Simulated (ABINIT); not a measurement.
## Single-point calculation, with input and output: SiC

SiC (F-43m, 2 atoms in the cell), computed with Kohn-Sham DFT of a periodic cell, PBE, SG15 NC PBE v1.2, no spin polarisation (ABINIT 10.8.3).

The structure derives from an entry of the Crystallography Open Database.

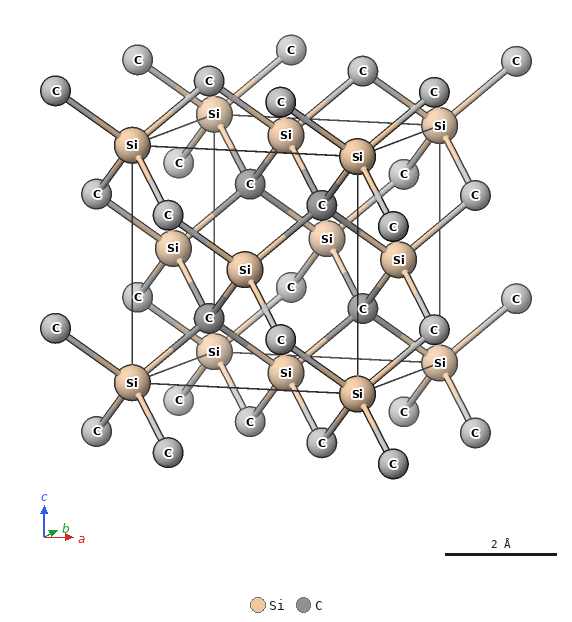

Figure 1. The structure (ball-and-stick view of the cell 4 times as large as that of the calculation, set on its symmetry axes, seen slightly off an axis; neighbours outside the cell are drawn fainter).

## Summary

| quantity | value |
| --- | --- |
| outcome | converged |
| space group (tolerance 0.01 Å) | F-43m (216) |
| electrons treated | 8 |
| free energy | −262.7823 eV |
| Fermi energy | 9.882 eV |
| gap on the k-point mesh | 1.38 eV |
| pressure | 2.21 GPa |
| largest force (length of the vector) | under 0.001 eV/Å |
| hardware | 8 threads of AMD EPYC (Zen 3), 128 GiB of memory available, shared host |
| wall time | 1.8 s (CPU time 12 s) |
| peak memory | 0.48 GiB |

Points of doubt noted for this run: cutoff too low for stress.

## The input
```
# Pseudopotentials
pp_dirpath "./"
pseudos "Si_ONCV_PBE-1.2.upf, C_ONCV_PBE-1.2.upf"

# Structure
acell 3*1.0 Angstrom
rprim
     0.0000000000     2.1790000000     2.1790000000
     2.1790000000     0.0000000000     2.1790000000
     2.1790000000     2.1790000000     0.0000000000
ntypat 2
znucl 14 6
natom 2
typat 1 2
xred
     0.0000000000     0.0000000000     0.0000000000
     0.7500000000     0.7500000000     0.7500000000

# Plane-wave basis
ecut 816.341587 eV

# k points
kptopt 1
ngkpt 8 8 8
nshiftk 1
shiftk 0.0 0.0 0.0

# Exchange and correlation
ixc 11

# Bands and occupations
nband 6
occopt 1

# SCF cycle
nstep 100
tolvrs 1.0e-10
diemac 6.0

# Output
iomode 3
prtwf 0
prteig 0
prtebands 0
enunit 2
prtden 1
prtvha 1
prtvclmb 1
prtpot 1
prtelf 1
```

Launch command:
```bash
mpirun --bind-to none -np 8 abinit run.abi > log 2>&1
```

## What the program printed
```
.Version 10.8.3 of ABINIT
 Symmetries : space group F-4 3 m (#216); Bravais cF (face-center cubic)
================================================================================
 Values of the parameters that define the memory need of the present run
     intxc =       0    ionmov =       0      iscf =       7    lmnmax =       4
     lnmax =       4     mgfft =      30  mpssoang =       2    mqgrid =    3001
     natom =       2  nloc_mem =       1    nspden =       1   nspinor =       1
    nsppol =       1      nsym =      24    n1xccc =       0    ntypat =       2
    occopt =       1   xclevel =       2
       mpw =        1108          nfft =       27000          nkpt =          29
================================================================================
================================================================================

--------------------------------------------------------------------------------
------------- Echo of variables that govern the present computation ------------
--------------------------------------------------------------------------------
 -outvars: echo values of preprocessed input variables --------
            acell      1.8897261259E+00  1.8897261259E+00  1.8897261259E+00 Bohr
              amu      2.80855000E+01  1.20110000E+01
           diemac      6.00000000E+00
             ecut      3.00000000E+01 Hartree
           enunit           2
              ixc          11
         kptrlatt        8    0    0      0    8    0      0    0    8
          kptrlen      4.65866071E+01
            natom           2
            nband           6
            ngfft          30      30      30
             nkpt          29
            nstep         100
             nsym          24
           ntypat           2
        prtebands           0
           prteig           0
           prtelf           1
           prtpot           1
         prtvclmb           1
           prtvha           1
            prtwf           0
            rprim      0.0000000000E+00  2.1790000000E+00  2.1790000000E+00
                       2.1790000000E+00  0.0000000000E+00  2.1790000000E+00
                       2.1790000000E+00  2.1790000000E+00  0.0000000000E+00
          spgroup         216
           tolvrs      1.00000000E-10
            typat      1  2
           xangst      0.0000000000E+00  0.0000000000E+00  0.0000000000E+00
                       3.2685000000E+00  3.2685000000E+00  3.2685000000E+00
            xcart      0.0000000000E+00  0.0000000000E+00  0.0000000000E+00
                       6.1765698425E+00  6.1765698425E+00  6.1765698425E+00
             xred      0.0000000000E+00  0.0000000000E+00  0.0000000000E+00
                       7.5000000000E-01  7.5000000000E-01  7.5000000000E-01
            znucl       14.00000    6.00000

================================================================================

 chkinp: Checking input parameters for consistency.

================================================================================
== DATASET  1 ==================================================================

--- !DatasetInfo
iteration_state: {dtset: 1, }
dimensions: {natom: 2, nkpt: 29, mband: 6, nsppol: 1, nspinor: 1, nspden: 1, mpw: 1108, }
cutoff_energies: {ecut:  30.0, pawecutdg:  -1.0, }
electrons: {nelect:   8.00000000E+00, charge:   0.00000000E+00, occopt:   1.00000000E+00, tsmear:   1.00000000E-02, }
meta: {optdriver: 0, ionmov: 0, optcell: 0, iscf: 7, paral_kgb: 0, }
...

 Exchange-correlation functional for the present dataset will be:
  GGA: Perdew-Burke-Ernzerhof functional - ixc=11
  J.P.Perdew, K.Burke, M.Ernzerhof, PRL 77, 3865 (1996)

 Real(R)+Recip(G) space primitive vectors, cartesian coordinates (Bohr,Bohr^-1):
 R(1)=  0.0000000  4.1177132  4.1177132  G(1)= -0.1214266  0.1214266  0.1214266
 R(2)=  4.1177132  0.0000000  4.1177132  G(2)=  0.1214266 -0.1214266  0.1214266
 R(3)=  4.1177132  4.1177132  0.0000000  G(3)=  0.1214266  0.1214266 -0.1214266
 Unit cell volume ucvol=  1.3963629E+02 bohr^3
 Angles (23,13,12)=  6.00000000E+01  6.00000000E+01  6.00000000E+01 degrees

 getcut: wavevector=  0.0000  0.0000  0.0000  ngfft=  30  30  30
         ecut(hartree)=     30.000   => boxcut(ratio)=   2.09173

--- Pseudopotential description ------------------------------------------------
- pspini: atom type   1  psp file is ./Si_ONCV_PBE-1.2.upf
12 -101130 1 -1 602                           pspcod,pspxc,lmax,lloc,mmax
     nproj     2     2

- pspini: atom type   2  psp file is ./C_ONCV_PBE-1.2.upf
12 -101130 1 -1 602                           pspcod,pspxc,lmax,lloc,mmax
     nproj     2     2

  -1.74889687E+01                                ecore*ucvol(ha*bohr**3)
--------------------------------------------------------------------------------

================================================================================

--- !BeginCycle
iteration_state: {dtset: 1, }
solver: {iscf: 7, nstep: 100, nline: 4, wfoptalg: 0, }
tolerances: {tolvrs: 1.00E-10, }
...

     iter   Etot(hartree)      deltaE(h)  residm     vres2
 ETOT  1  -9.5654572843284    -9.565E+00 1.333E-01 2.790E+02
 ETOT  2  -9.6091947300795    -4.374E-02 8.336E-03 1.493E+02
 ETOT  3  -9.6570128576487    -4.782E-02 2.899E-03 1.157E-01
 ETOT  4  -9.6570726459004    -5.979E-05 6.023E-03 4.323E-03
 ETOT  5  -9.6570730561834    -4.103E-07 1.308E-03 1.292E-04
 ETOT  6  -9.6570730708431    -1.466E-08 1.561E-03 1.059E-06
 ETOT  7  -9.6570730709025    -5.938E-11 2.559E-04 7.107E-09
 ETOT  8  -9.6570730709030    -4.761E-13 1.072E-03 1.256E-10
 ETOT  9  -9.6570730709030    -5.151E-14 1.282E-04 7.783E-13

 At SCF step    9       vres2   =  7.78E-13 < tolvrs=  1.00E-10 =>converged.

 Compute ELF
--------------------------------------------------------------------------------

 Compute kinetic energy density

 Compute gradient of the electron density
 Electron Localization Function (ELF) [min:0;max:1]
)     Maximum=    9.3152E-01  at reduced coord.    0.8667    0.8667    0.9000
)     Minimum=    4.6688E-07  at reduced coord.    0.0000    0.0000    0.0000
   Integrated=    5.9553E+01

--------------------------------------------------------------------------------
 End of ELF section

 Cartesian components of stress tensor (hartree/bohr^3)
  sigma(1 1)= -7.51825195E-05  sigma(3 2)=  0.00000000E+00
  sigma(2 2)= -7.51825195E-05  sigma(3 1)=  0.00000000E+00
  sigma(3 3)= -7.51825195E-05  sigma(2 1)=  0.00000000E+00

--- !ResultsGS
iteration_state: {dtset: 1, }
comment   : Summary of ground state results
lattice_vectors:
- [  0.0000000,   4.1177132,   4.1177132, ]
- [  4.1177132,   0.0000000,   4.1177132, ]
- [  4.1177132,   4.1177132,   0.0000000, ]
lattice_lengths: [   5.82333,    5.82333,    5.82333, ]
lattice_angles: [ 60.000,  60.000,  60.000, ] # degrees, (23, 13, 12)
lattice_volume:   1.3963629E+02
convergence: {deltae: -5.151E-14, res2:  7.783E-13, residm:  1.282E-04, diffor: null, }
etotal    :  -9.65707307E+00
entropy   :   0.00000000E+00
fermie    :   3.63152202E-01
cartesian_stress_tensor: # hartree/bohr^3
- [ -7.51825195E-05,   0.00000000E+00,   0.00000000E+00, ]
- [  0.00000000E+00,  -7.51825195E-05,   0.00000000E+00, ]
- [  0.00000000E+00,   0.00000000E+00,  -7.51825195E-05, ]
pressure_GPa:   2.2119E+00
xred      :
- [  0.0000E+00,   0.0000E+00,   0.0000E+00, Si]
- [  7.5000E-01,   7.5000E-01,   7.5000E-01,  C]
cartesian_forces: # hartree/bohr
- [ -0.00000000E+00,  -0.00000000E+00,  -0.00000000E+00, ]
- [ -0.00000000E+00,  -0.00000000E+00,  -0.00000000E+00, ]
force_length_stats: {min:   0.00000000E+00, max:   0.00000000E+00, mean:   0.00000000E+00, }
...

 Integrated electronic density in atomic spheres:
 ------------------------------------------------
 Atom  Sphere_radius  Integrated_density
    1        2.00000          1.96743708
    2        2.00000          4.25653148
================================================================================

 ----iterations are completed or convergence reached----

 Mean square residual over all n,k,spin=   80.095E-08; max=  12.825E-05
 reduced coordinates (array xred) for    2 atoms
       0.000000000000      0.000000000000      0.000000000000
       0.750000000000      0.750000000000      0.750000000000
 rms dE/dt=  0.0000E+00; max dE/dt=  0.0000E+00; dE/dt below (all hartree)
    1       0.000000000000      0.000000000000      0.000000000000
    2       0.000000000000      0.000000000000      0.000000000000

 cartesian coordinates (angstrom) at end:
    1      0.00000000000000     0.00000000000000     0.00000000000000
    2      3.26850000000000     3.26850000000000     3.26850000000000

 cartesian forces (hartree/bohr) at end:
    1     -0.00000000000000    -0.00000000000000    -0.00000000000000
    2     -0.00000000000000    -0.00000000000000    -0.00000000000000
 frms,max,avg= 0.0000000E+00 0.0000000E+00   0.000E+00  0.000E+00  0.000E+00 h/b

 cartesian forces (eV/Angstrom) at end:
    1     -0.00000000000000    -0.00000000000000    -0.00000000000000
    2     -0.00000000000000    -0.00000000000000    -0.00000000000000
 frms,max,avg= 0.0000000E+00 0.0000000E+00   0.000E+00  0.000E+00  0.000E+00 e/A
 length scales=  1.889726125908  1.889726125908  1.889726125908 bohr
              =  1.000000000000  1.000000000000  1.000000000000 angstroms
 Fermi (or HOMO) energy (hartree) =   0.36315   Average Vxc (hartree)=  -0.40150
 Eigenvalues (hartree) for nkpt=  29  k points:
 kpt#   1, nband=  6, wtk=  0.00195, kpt=  0.0000  0.0000  0.0000 (reduced coord)
  -0.20155    0.36315    0.36315    0.36315    0.59269    0.63384
 prteigrs : prtvol=0 or 1, do not print more k-points.

 Fermi (or HOMO) energy (eV) =   9.88187   Average Vxc (eV)= -10.92532
 Eigenvalues (   eV  ) for nkpt=  29  k points:
 kpt#   1, nband=  6, wtk=  0.00195, kpt=  0.0000  0.0000  0.0000 (reduced coord)
  -5.48450    9.88187    9.88187    9.88187   16.12804   17.24765
 prteigrs : prtvol=0 or 1, do not print more k-points.

--- !EnergyTerms
iteration_state     : {dtset: 1, }
comment             : Components of total free energy in Hartree
kinetic             :  5.88248216634075E+00
hartree             :  1.16993315377927E+00
xc                  : -3.04643958248364E+00
Ewald energy        : -1.04656108775139E+01
psp_core            : -1.25246590738162E-01
local_psp           : -4.08564081753055E+00
non_local_psp       :  1.01344947724319E+00
total_energy        : -9.65707307090301E+00
total_energy_eV     : -2.62782345338004E+02
band_energy         :  1.18102010997667E+00
...

 Cartesian components of stress tensor (hartree/bohr^3)
  sigma(1 1)= -7.51825195E-05  sigma(3 2)=  0.00000000E+00
  sigma(2 2)= -7.51825195E-05  sigma(3 1)=  0.00000000E+00
  sigma(3 3)= -7.51825195E-05  sigma(2 1)=  0.00000000E+00

-Cartesian components of stress tensor (GPa)         [Pressure=  2.2119E+00 GPa]
- sigma(1 1)= -2.21194609E+00  sigma(3 2)=  0.00000000E+00
- sigma(2 2)= -2.21194609E+00  sigma(3 1)=  0.00000000E+00
- sigma(3 3)= -2.21194609E+00  sigma(2 1)=  0.00000000E+00

== END DATASET(S) ==============================================================
================================================================================

 -outvars: echo values of variables after computation  --------
            acell      1.8897261259E+00  1.8897261259E+00  1.8897261259E+00 Bohr
           etotal     -9.6570730709E+00
            fcart     -0.0000000000E+00 -0.0000000000E+00 -0.0000000000E+00
                      -0.0000000000E+00 -0.0000000000E+00 -0.0000000000E+00
            rprim      0.0000000000E+00  2.1790000000E+00  2.1790000000E+00
                       2.1790000000E+00  0.0000000000E+00  2.1790000000E+00
                       2.1790000000E+00  2.1790000000E+00  0.0000000000E+00
           strten     -7.5182519490E-05 -7.5182519490E-05 -7.5182519490E-05
                       0.0000000000E+00  0.0000000000E+00  0.0000000000E+00
           xangst      0.0000000000E+00  0.0000000000E+00  0.0000000000E+00
                       3.2685000000E+00  3.2685000000E+00  3.2685000000E+00
             xred      0.0000000000E+00  0.0000000000E+00  0.0000000000E+00
                       7.5000000000E-01  7.5000000000E-01  7.5000000000E-01
 Calculation completed.
```
